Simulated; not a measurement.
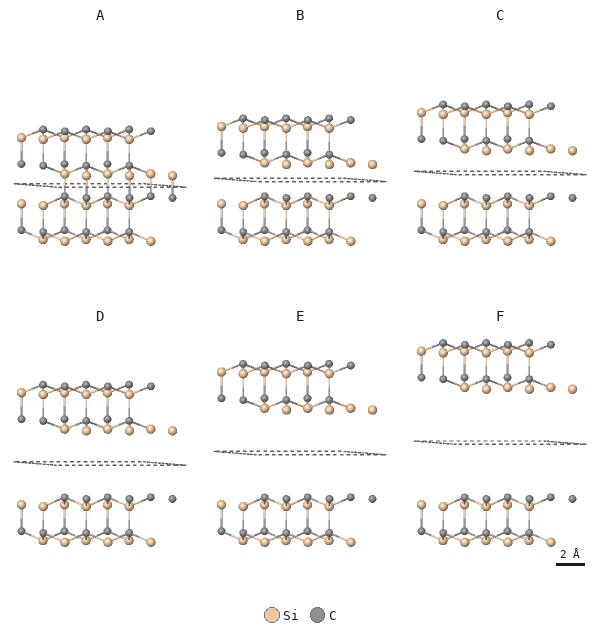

A scan of crystalline SiC (P6_3mc) along one coordinate. A ball-and-stick model of the layers on both sides of the dashed plane, seen from the side, nearly along that plane.

Level of theory: DFT PBE, scalar-relativistic, plane waves, PAW. (plane-wave cutoff 420 eV; k-point mesh 10 × 10 × 3; occupations gaussian; smearing width 0.05 eV; no spin polarisation). Energies (free energies at the smearing named) are counted from the relaxed crystal.

**What is being scanned?**

The crystal is pulled apart rigidly along the normal of the (0 0 1) plane of the conventional cell, at a cut between a plane of C below and one of Si above, 1.90 Å apart. In the frames the opening is −0.30 Å (A), 0.50 Å (B), 1.50 Å (C), 3.00 Å (D), 4.50 Å (E), 6.00 Å (F). One cut stands in each cell, which starts 10.1 Å high; nothing is relaxed, and the dashed outline marks the cut. Their energies are 2.2 J/m², 1.9 J/m², 6.1 J/m², 8.0 J/m², 8.2 J/m², 8.2 J/m².

Timing: 12 of the runs behind this (PBE single point; inputs of 8 atoms) needed 2.7 to 11 s of wall time each (median 3.2 s), on 2 threads of Arm Neoverse V2. The hosts were shared, and the program was a development build.
